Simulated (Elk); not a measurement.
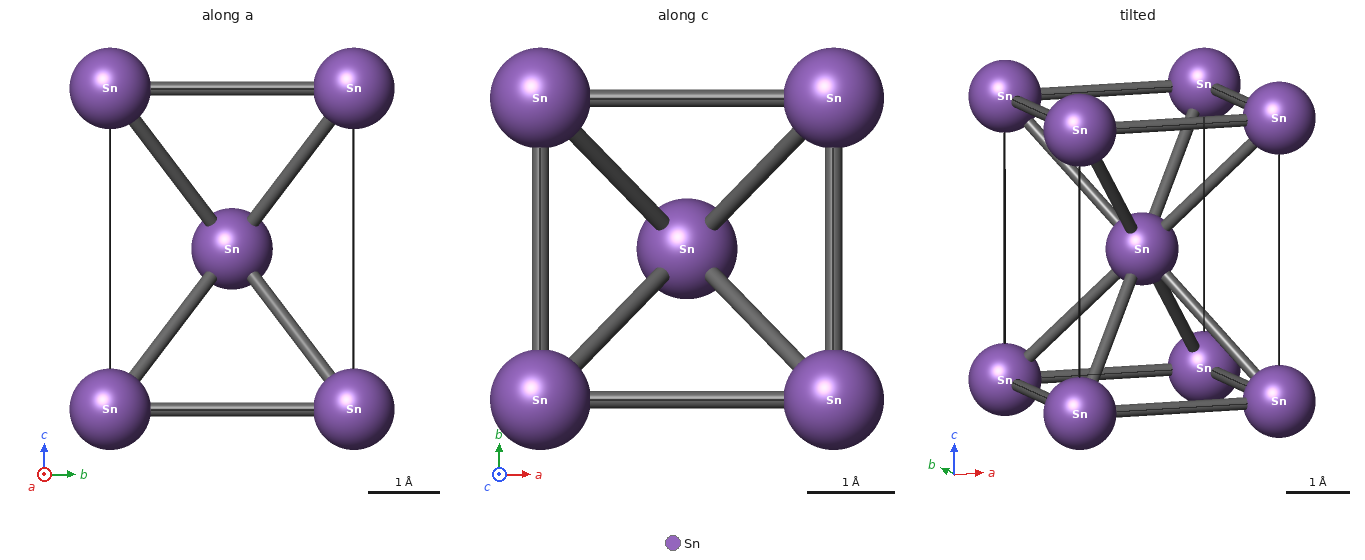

The crystal in a ball-and-stick representation, seen along the a axis, along the c axis and slightly off an axis. Atoms at the boundary of the conventional unit cell (the box) are drawn once for each face, edge or corner they touch.

Give a description of the structure.

The element is tin. Space group: Immm (No. 71). Lattice: body-centred orthorhombic. The cell holds two atoms. The numbers of neighbours within bonding distance are Sn 12.

It goes back to a structure listed in the Materials Project. The cell was then strained or its atoms displaced on purpose. A calculation with Elk used it as input.

Cost: the Elk run behind this needed 74 s (wall time) on one thread of Arm Neoverse N1. Launch command: `OMP_NUM_THREADS=1 elk`. The host was shared, so the time is rough.
